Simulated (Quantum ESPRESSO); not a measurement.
**A series of single points on KNbO₃**

System: KNbO₃ (5 atoms in the cell).
Method: Kohn-Sham DFT of a periodic cell, PBE, SSSP 1.3 efficiency PBE, no spin polarisation (Quantum ESPRESSO 7.5).

The 7 runs differ only in the geometry, by an even scaling of the cell at fixed fractional positions. The structure derives from an entry of the Crystallography Open Database.

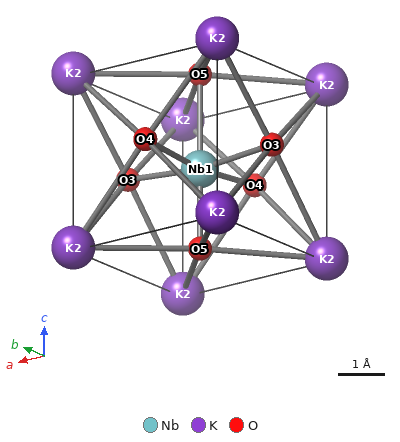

Figure 1. The structure of run 4 (ball-and-stick view of the cell of the calculation, seen at an oblique angle; atoms are numbered from 1 in the order of the input).

### Input of run 4
```
&CONTROL
  calculation = 'scf'
  prefix = 'pwscf'
  outdir = './tmp'
  pseudo_dir = './pseudo'
  tprnfor = .true.
  tstress = .true.
  disk_io = 'nowf'
/
&SYSTEM
  ibrav = 0
  nat = 5
  ntyp = 3
  ecutwfc = 60
  ecutrho = 480
  nbnd = 28
  occupations = 'smearing'
  smearing = 'fd'
  degauss = 0.00367493
/
&ELECTRONS
  conv_thr = 1d-09
  electron_maxstep = 120
  mixing_beta = 0.5
/
ATOMIC_SPECIES
Nb    92.9064 Nb.pbe-spn-kjpaw_psl.0.3.0.UPF
K     39.0983 K.pbe-spn-kjpaw_psl.1.0.0.UPF
O     15.9990 O.pbe-n-kjpaw_psl.0.1.UPF
CELL_PARAMETERS angstrom
   3.9960000000    0.0000000000    0.0000000000
   0.0000000000    3.9960000000    0.0000000000
   0.0000000000    0.0000000000    4.0630000000
ATOMIC_POSITIONS crystal
Nb     0.5000000000    0.5000000000    0.5000000000
K      0.0000000000    0.0000000000    0.0180000000
O      0.0000000000    0.5000000000    0.5400000000
O      0.5000000000    0.0000000000    0.5400000000
O      0.5000000000    0.5000000000    0.0440000000
K_POINTS automatic
7 7 7 0 0 0
```

Command:
```bash
OMP_NUM_THREADS=1 pw.x -in pw.in > pw.out
```

Run 5 differs from it as follows:
```diff
-   3.9960000000    0.0000000000    0.0000000000
-   0.0000000000    3.9960000000    0.0000000000
-   0.0000000000    0.0000000000    4.0630000000
+   4.0224643474    0.0000000000    0.0000000000
+   0.0000000000    4.0224643474    0.0000000000
+   0.0000000000    0.0000000000    4.0899080689
```

### Results, with one run withheld

```csv
run,volume per atom (Å³),"free energy per atom, from the lowest run given (meV)",pressure (GPa),gap on the mesh (eV)
1,12.197,49.22,16.57,1.80
2,12.457,25.82,11.69,1.75
3,12.716,9.93,7.32,1.71
4,12.976,0.79,3.39,1.66
5,13.235,?,?,?
6,13.495,0.00,−3.31,1.58
7,13.754,7.19,−6.16,1.54
```

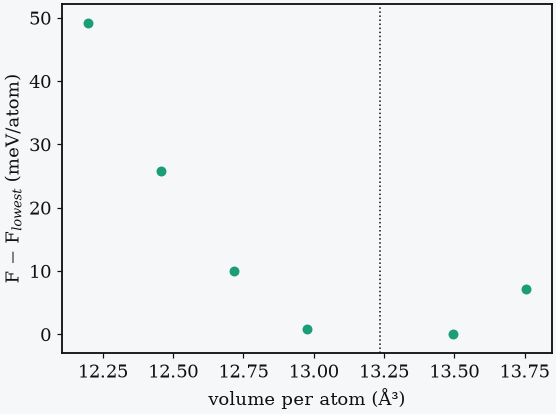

Figure 2. Free energy per atom of the runs given; the dotted line marks run 5.

What should run 5 give?

A cubic polynomial in V^(−2/3) (the Birch–Murnaghan form), fitted to the 6 runs given, misses them by at most 0.02 meV per atom. With x = V^(−2/3) − 0.18168 Å⁻², it reads F = 2.41 + 3079.5 x + 5.0166e+05 x² + 6.0774e+05 x³ (meV per atom). At run 5 it gives −2.33 meV per atom, and the run itself gives −2.33. The slope of the fit gives a pressure −dF/dV of 0.19 GPa there, and the run prints −0.14 GPa. The two needn't agree exactly: the fit is approximate, and the printed stress is taken on a finite basis. The fit has its minimum at 13.250 Å³ per atom, where V d²F/dV² gives 170 GPa. Cell shape and fractional positions are held, so this is the stiffness under even scaling; the relaxed bulk modulus wasn't computed. The gap on the mesh goes, without turning, from 1.80 eV in run 1 to 1.54 eV in run 7; run 5 has 1.62 eV. These are gaps of this functional on this mesh, which can miss the band edges; they aren't the measured gap.

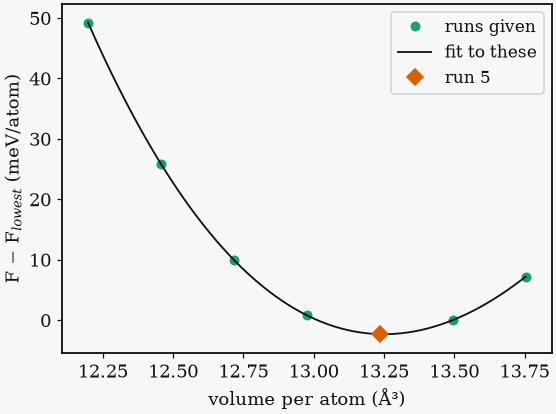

Figure 3. The fit and the withheld run.

### Some lines of the output (run 5)
```
[...]
     total energy              =    -572.77960026 Ry
     total energy              =    -572.75539517 Ry
     total energy              =    -572.77465268 Ry
     total energy              =    -572.77269112 Ry
     total energy              =    -572.77270140 Ry
     total energy              =    -572.77301326 Ry
     total energy              =    -572.77301380 Ry
     total energy              =    -572.77301547 Ry
     total energy              =    -572.77301555 Ry
     the Fermi energy is     8.9319 ev
!    total energy              =    -572.77301555 Ry
     The total energy is F=E-TS. E is the sum of the following terms:
     Computing stress (Cartesian axis) and pressure
          total   stress  (Ry/bohr**3)                   (kbar)     P=       -1.43
```

Timing: 7 timed runs behind this (PBE single point; inputs of 5 atoms) needed 65 to 73 s of wall time each (median 70 s), on one thread of Intel Xeon Platinum 8559C (Emerald Rapids). The hosts were shared, so the times are rough.
